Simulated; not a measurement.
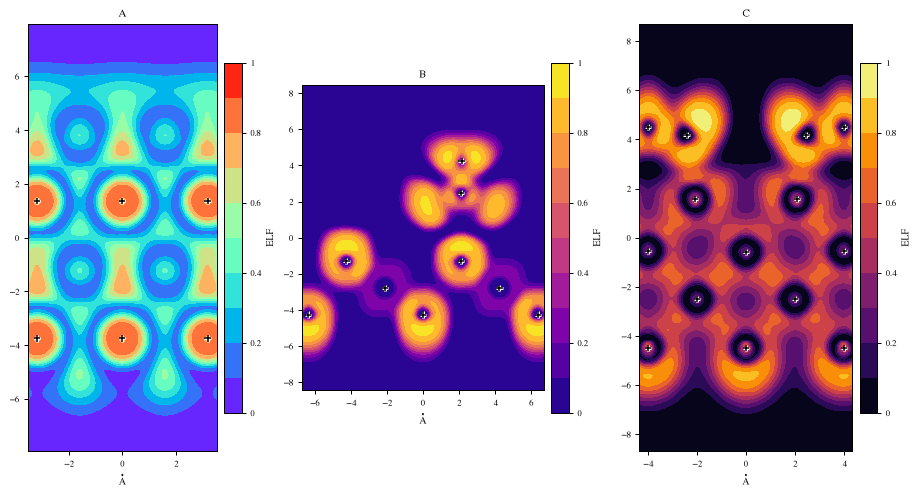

The ELF of 3 systems, each on a plane through atoms (crosses mark nuclei in the plane).

These are results of DFT PBE+D3(BJ), scalar-relativistic, plane waves, PAW, not measurements.

System 1: Al$_{16}$CS$_{2}$ (slab), the (110) plane of the calculation cell, a cut from vacuum to vacuum. 

```yaml
crystal:
  lattice:
    - [5.63242, 0.00000, 0.00000]
    - [0.00000, 5.63242, 0.00000]
    - [0.00000, 0.00000, 23.97409]
  atoms:
    - { symbol: Al, position: [0.25000, 0.25000, 0.33369] }
    - { symbol: Al, position: [0.25000, 0.75000, 0.33369] }
    - { symbol: Al, position: [0.75000, 0.25000, 0.33369] }
    - { symbol: Al, position: [0.75000, 0.75000, 0.33369] }
    - { symbol: Al, position: [0.50000, 0.50000, 0.41676] }
    - { symbol: Al, position: [0.50000, 0.00000, 0.41676] }
    - { symbol: Al, position: [0.00000, 0.50000, 0.41676] }
    - { symbol: Al, position: [0.00000, 0.00000, 0.41676] }
    - { symbol: Al, position: [0.75012, 0.74987, 0.49786] }
    - { symbol: Al, position: [0.75011, 0.24986, 0.49897] }
    - { symbol: Al, position: [0.25010, 0.74981, 0.49639] }
    - { symbol: Al, position: [0.25006, 0.24986, 0.49787] }
    - { symbol: Al, position: [0.99088, 0.00908, 0.58631] }
    - { symbol: Al, position: [0.01356, 0.51306, 0.58097] }
    - { symbol: Al, position: [0.48684, 0.98627, 0.58092] }
    - { symbol: Al, position: [0.50958, 0.49035, 0.58630] }
    - { symbol: S, position: [0.94554, 0.05241, 0.69586] }
    - { symbol: C, position: [0.75015, 0.24747, 0.70857] }
    - { symbol: S, position: [0.55485, 0.44264, 0.69593] }
```

System 2: Sn$_{4}$CS$_{8}$Cl$_{4}$ (slab), the (110) plane of the calculation cell, a cut from vacuum to vacuum. 

```xyz
17
Lattice="7.3395 0.0000 0.0000 -3.6697 6.3562 0.0000 0.0000 0.0000 23.4112" Properties=species:S:1:pos:R:3 pbc="T T T"
S     0.0000    2.1187    8.0001
S    -1.8348    5.2968    8.0001
S     3.6698    2.1187    8.0001
S     1.8349    5.2968    8.0001
Sn   -0.0012    0.0023    9.4815
Sn   -1.8344    3.1773    9.4815
Sn   -0.0006    6.3551    9.4815
Sn    1.8360    3.1771    9.4808
S     1.8351    1.0584   10.9466
S     0.0022    4.2335   10.9660
S     5.5001    1.0592   10.9679
S     3.6716    4.2410   10.9651
Cl    1.8402    1.0326   16.5096
C     1.8360    1.0472   14.7303
Cl   -1.0825    5.9041   14.1230
Cl    0.1578    1.1531   14.1425
Cl    2.7631    2.4541   14.1471
```

System 3: Hf (slab), the (100) plane of the calculation cell, a cut from vacuum to vacuum. Relaxed with some atoms held in place (force components of up to 0.6 eV/Å remain on those).

```cif
data_structure
_symmetry_space_group_name_H-M 'P 1'
_symmetry_Int_Tables_number 1
_cell_length_a 6.3397
_cell_length_b 6.3397
_cell_length_c 23.5295
_cell_angle_alpha 90.000
_cell_angle_beta 90.000
_cell_angle_gamma 120.000
_cell_volume 819.00
loop_
_atom_site_label
_atom_site_type_symbol
_atom_site_fract_x
_atom_site_fract_y
_atom_site_fract_z
_atom_site_occupancy
Hf1 Hf 0.33333 0.16667 0.34000 1
Hf2 Hf 0.33333 0.66667 0.34000 1
Hf3 Hf 0.83333 0.16667 0.34000 1
Hf4 Hf 0.83333 0.66667 0.34000 1
Hf5 Hf 0.16667 0.33333 0.44667 1
Hf6 Hf 0.16667 0.83333 0.44667 1
Hf7 Hf 0.66667 0.33333 0.44667 1
Hf8 Hf 0.66667 0.83333 0.44667 1
Hf9 Hf 0.33333 0.16667 0.55725 1
Hf10 Hf 0.33333 0.66667 0.55725 1
Hf11 Hf 0.83333 0.16667 0.55725 1
Hf12 Hf 0.83333 0.66667 0.55725 1
Hf13 Hf 0.16667 0.33333 0.65849 1
Hf14 Hf 0.16667 0.83333 0.65849 1
Hf15 Hf 0.66667 0.33333 0.65849 1
Hf16 Hf 0.66667 0.83333 0.65849 1
```

Question: Match each panel to its system.

Answer: Panel A is system 3, Hf: the plane holds Hf. Hf–Hf (3.17 Å): the ELF is about 0.30 at the midpoint (no shared electron pair shows on this line). Panel B is system 2, Sn$_{4}$CS$_{8}$Cl$_{4}$: the plane holds S, Sn, Cl and C. C–Cl (1.78 Å): the ELF peaks at about 0.85 between the atoms (a covalent bond). Panel C is system 1, Al$_{16}$CS$_{2}$: the plane holds Al, S and C. C–S (1.58 Å): the ELF peaks at about 0.85 between the atoms.

Time and hardware: 3 timed runs behind this (PBE+D3(BJ) relaxation; inputs of 16 to 19 atoms) took 2.1 to 15 min of wall time each, on 2 to 4 threads of Arm Neoverse V1 or Arm Neoverse V2. Launch command of the longest: `dft run input.yaml --threads 2 --pin off --max-ram 6144MiB --backend cpu --events-out ev --progress --plain --runs-dir out`. The hosts were shared, and the program was a development build.
